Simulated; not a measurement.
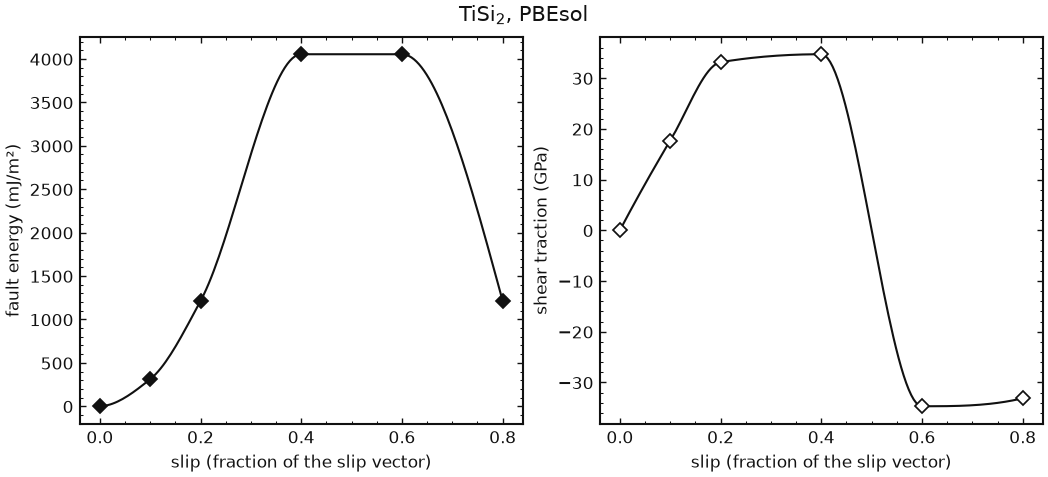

Caption: Fault energy and shear traction against slip for TiSi₂, space group Cmcm (No. 63).

The points at slip 0.6 and 0.8 follow from computed ones by symmetry.

The highest fault energy among the points, a lower bound to the barrier to rigid slip along this vector, is 4050 mJ/m² at slip 0.4; no local minimum, hence no metastable fault, shows among the points. The shear traction goes from 0.00 GPa at slip 0.0 to −33.13 GPa at 0.8, not monotonically, with a high of 34.70 GPa at 0.4 and a low of −34.70 GPa at 0.6.

Computed with an electronic-structure code: rigid slide of a crystal across a plane by tilting cell vector c, one fault a cell, unrelaxed, by plane-wave density functional theory with PAW datasets, free energies less that of the undisturbed cell; scalar-relativistic. Level: PBEsol, no spin polarisation.

- wave cutoff: 420 eV
- k mesh: 13×13×4
- occupations: Gaussian
- smearing width: 0.15 eV
- k shift: (0, 0, 0) (mesh steps)
- start: relaxed
- height of the cut: 0 (fraction of cell vector c)
- slip vector: (1, 0) (multiples of cell vectors a and b)

Structure:
```
CELL_PARAMETERS angstrom
-3.51705 0.00000 0.00000
0.00000 0.00000 -3.55562
0.00000 -13.34825 0.00000
ATOMIC_POSITIONS crystal
Ti 0.00000 0.25000 0.72142
Ti 0.50000 0.25000 0.22142
Ti 0.00000 0.75000 0.92638
Ti 0.50000 0.75000 0.42638
Si 0.00000 0.25000 0.38389
Si 0.50000 0.25000 0.88389
Si 0.00000 0.75000 0.26391
Si 0.50000 0.75000 0.76391
Si 0.00000 0.25000 0.07362
Si 0.50000 0.25000 0.57362
Si 0.00000 0.75000 0.57418
Si 0.50000 0.75000 0.07418
```

Run times: 4 of the runs behind this (PBEsol single point; inputs of 12 atoms) took 32 to 91 s of wall time each, on 2 threads of Arm Neoverse V2. Launch command: `dft run input.yaml --threads 2 --pin off --max-ram 5120MiB --backend cpu --events-out ev --progress --plain --runs-dir out`. The hosts were shared, so the times are rough. The program was a development build.
